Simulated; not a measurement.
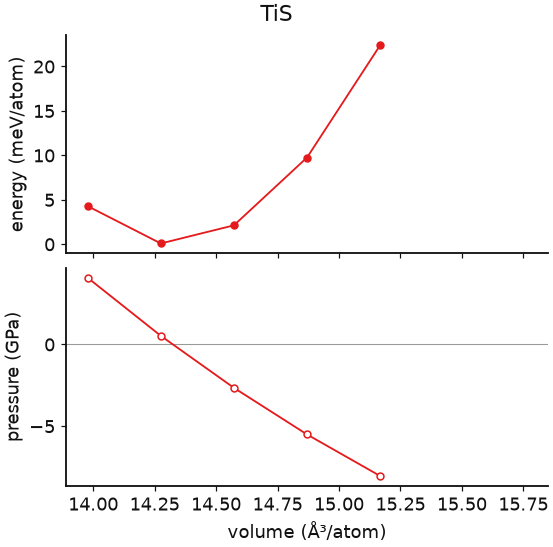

The picture above shows the energy and pressure against volume for TiS, space group P-6m2 (No. 187).

Cell as given: a = 3.267 Å, b = 3.267 Å, c = 3.217 Å, α = 90.00°, β = 90.00°, γ = 120.00°; 2 atoms.

Method: all-electron LAPW DFT, no spin polarisation; energies at scaled volumes of the given cell, shape and fractions fixed, counted from the fit's minimum, third-order Birch-Murnaghan fit. Level: PBEsol.

| setting | value |
| --- | --- |
| k mesh | 9×9×8 |
| occupations | Fermi–Dirac |
| smearing width | 0.05 eV |
| potentials | all electron LAPW, scalar relativistic |
| program settings | basis error eV/atom 0.001 |

The points at volume 15.46 Å³/atom and 15.76 Å³/atom are left out of the plot. What values does the calculation give there?

```tsv
volume (Å³/atom)	energy (meV/atom)	pressure (GPa)
15.46	39.46	-10.32
15.76	60.52	-12.34
```

Limits of the calculation: the atomic fractions, and in a volume scan the shape, are frozen while scaling, which makes layered, chain and framework solids too stiff.

The PBEsol equation of state behind this (2 atoms in its input) took 1.7 min on one thread of Arm Neoverse V1. The host was shared, so the time is rough. The program was a development build.
